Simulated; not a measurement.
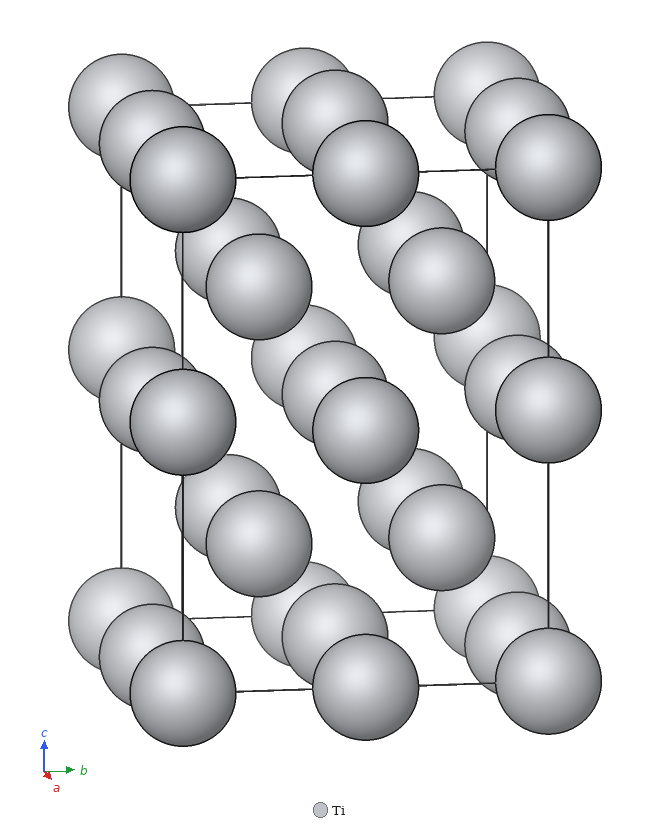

Spheres-only drawing of the structure, looking from a general direction. The lines enclose the conventional unit cell; boundary atoms appear with their images.

Ti, space group I4mm (No. 107), a = 5.74 Å, b = 5.74 Å, c = 8.11 Å, α = 90.00°, β = 90.00°, γ = 90.00°.

All computed values are from DFT PBEsol, scalar-relativistic, plane waves, PAW. Settings: an energy cutoff of 420 eV, k-points about 0.10 Å⁻¹ apart, Gaussian smearing of 0.15 eV, no spin polarisation.

**How large a gap does the method give, if there is one?**

No gap: in this calculation bands cross the Fermi level.

**Under what pressure is the structure?**

The computed pressure is 0.4 GPa (compressed: it would expand).

Origin of the cell: a structure as deposited in the Crystallography Open Database. The cell was then strained or its atoms displaced on purpose. It was the input of a calculation with the program.

At this level of theory the run's own cell isn't at rest (forces up to 1.0 eV/Å), so its distances can differ from those at equilibrium, the more so the softer the solid.

Time and hardware: the PBEsol single point behind this (8 atoms in its input) needed 23 s on 2 threads of AMD EPYC 9R45 (Zen 5), with a peak memory of 1.4 GiB. Launch command: `dft run input.yaml --threads 2 --pin off --max-ram 5120MiB --backend cpu --events-out ev --progress --plain --runs-dir out`. The host was shared, so the time is rough. The program was a development build.
